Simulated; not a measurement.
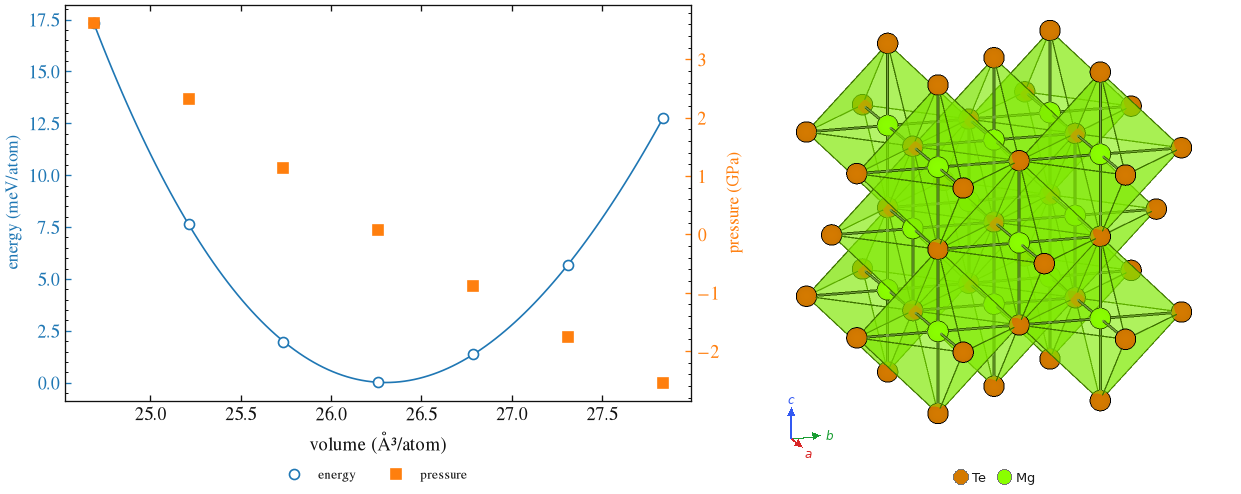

Energy and pressure against volume for MgTe, space group Fm-3m (No. 225). The conventional cell is drawn beside the plot.

A third-order Birch–Murnaghan fit gives V0 = 26.30 Å³/atom, B0 = 50.2 GPa and B′ = 4.1. The energy is 17.35 meV/atom at volume 24.69 Å³/atom and 12.76 meV/atom at 27.84 Å³/atom; the lowest computed point is at volume 26.26 Å³/atom (0.02 meV/atom), in a single well. The pressure falls from 3.63 GPa at volume 24.69 Å³/atom to −2.54 GPa at 27.84 Å³/atom, and changes sign near 26.30 Å³/atom.

Computed with an electronic-structure code: plane-wave DFT, no spin polarisation; energies at scaled volumes of the given cell, shape and fractions fixed, counted from the fit's minimum, third-order Birch-Murnaghan fit. Level: PBE0.

- k mesh: 4×4×4
- occupations: Fermi–Dirac
- smearing width: 0.05 eV
- potentials: built-in PAW
- wave cutoff: 420 eV
- density cutoff: 1680 eV

Cell as given: a = 4.204 Å, b = 4.204 Å, c = 4.204 Å, α = 60.00°, β = 60.00°, γ = 60.00°; 2 atoms.

Keep in mind: coarse k mesh.

Run time: the PBE0 equation of state behind this (2 atoms in its input) took 58 s of wall time on 2 threads of Arm Neoverse V1. The host was shared with other jobs. The program was a development build.
